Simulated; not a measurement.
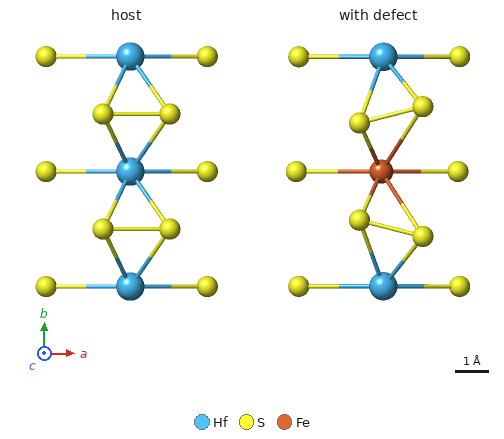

Left: perfect HfS$_{3}$. Right: the same region with one point defect, after relaxing the atoms in a supercell of 48 sites. The picture is a ball-and-stick view of the atoms within 4.6 Å of one point, in a slice 3.4 Å thick across the line of sight, seen along the c axis.

Level of theory: DFT PBEsol, scalar-relativistic, plane waves, PAW. (plane-wave cutoff 420 eV; k-point mesh 2 × 2 × 2; occupations gaussian; smearing width 0.01 eV; mesh shifted by (0.5, 0.5, 0.5); collinear spin) The cell is small and the k-mesh coarse, so the numbers are rough. The axes drawn are those of the host's conventional cell.

**What kind of defect was made?**

A hafnium atom is replaced by iron.

The charge state of the cell is 0.

**What does the relaxation do around it?**

In the host the Hf atom has 8 S at 2.57 to 2.67 Å; the Fe atom ends with 6 S at 2.31 to 2.66 Å. Of the host's atoms, a sulfur atom moves furthest from its site, by 0.43 Å. The Fe atom itself moves about 0.26 Å from where it was put, the exact value depending on how a shift of the host is counted. The cell's net moment is 4.00 μB. Relaxing the atoms from the host's sites lowers the energy by 0.39 eV. At a tolerance of 0.02 Å the relaxed supercell has space group Pm.

Limits of the set-up: without a dispersion correction the spacing of layers or molecules that only dispersion holds together is unreliable.

Wall-clock times with 48 atoms in the input, where recorded: PBEsol single point, 22 s on 4 threads of Intel Xeon Platinum 8488C (Sapphire Rapids); PBEsol relaxation, 34 min on 4 threads of Intel Xeon at 2.5 GHz (Skylake/Cascade Lake). This isn't a like-for-like benchmark. The machines were shared with other jobs. The program was a development build.
